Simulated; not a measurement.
Structure data:

```yaml
crystal:
  lattice:
    - [2.84011, 0.00000, 0.00000]
    - [0.00000, 5.29313, 0.00000]
    - [0.00000, 0.00000, 4.62492]
  atoms:
    - { symbol: Ti, position: [0.00000, 0.34491, 0.25000] }
    - { symbol: Ti, position: [0.50000, 0.15509, 0.75000] }
    - { symbol: Ti, position: [0.50000, 0.84491, 0.25000] }
    - { symbol: Ti, position: [0.00000, 0.65509, 0.75000] }
```

Characterise the structure given above.

Answer. The element is titanium. Symmetry: Cmcm (No. 63), base-centred orthorhombic lattice. The cell holds four atoms. Each Ti atom is coordinated by twelve Ti in an anticuboctahedral arrangement at 2.84 to 3.00 Å. The bonds build a three-dimensional framework.

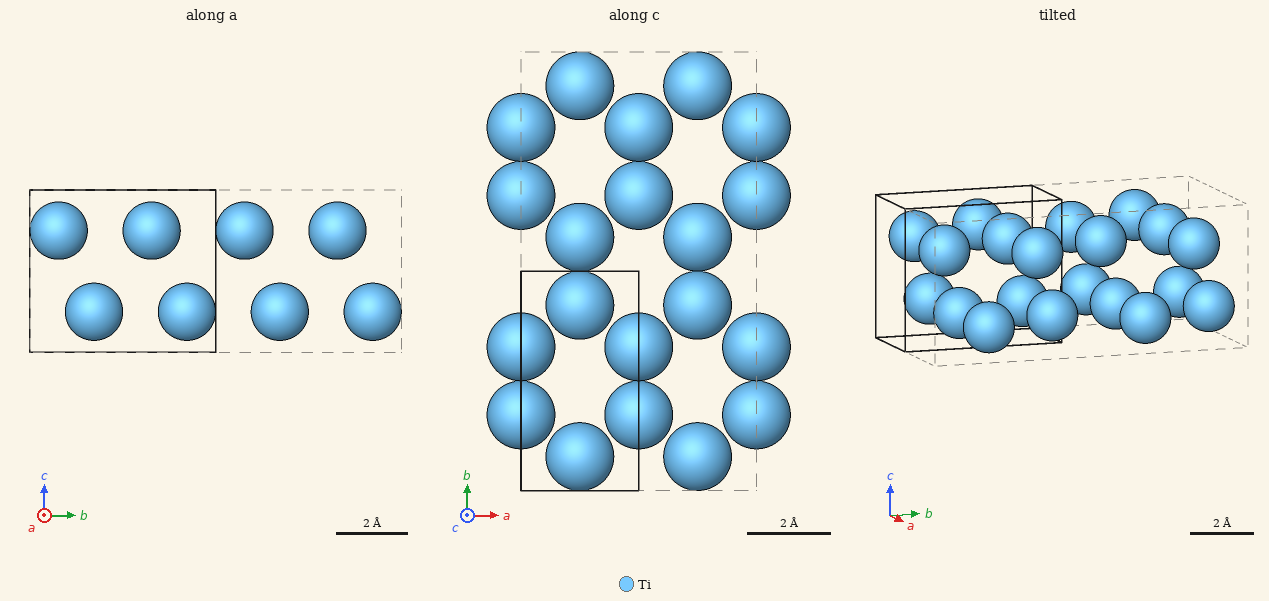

Structure drawing (spheres-only), viewed along the a axis, along the c axis and slightly off an axis. The structure is repeated 2×2×1 times; solid lines mark one conventional unit cell. Colours: titanium blue.

The starting point was a structure based on an entry of the Crystallography Open Database. The cell was then strained or its atoms displaced on purpose. A calculation with the program used it as input.

Timing: the PBE single point behind this (8 atoms in its input) took 4.9 s of wall time on 8 threads of Intel Xeon Platinum 8488C (Sapphire Rapids), with a peak memory of 1 GiB. Command: `dft run input.yaml --threads 8 --pin off --max-ram 20480MiB --backend cpu --events-out ev --progress --plain --runs-dir out`. The host was shared, so the time is rough. The program was a development build.
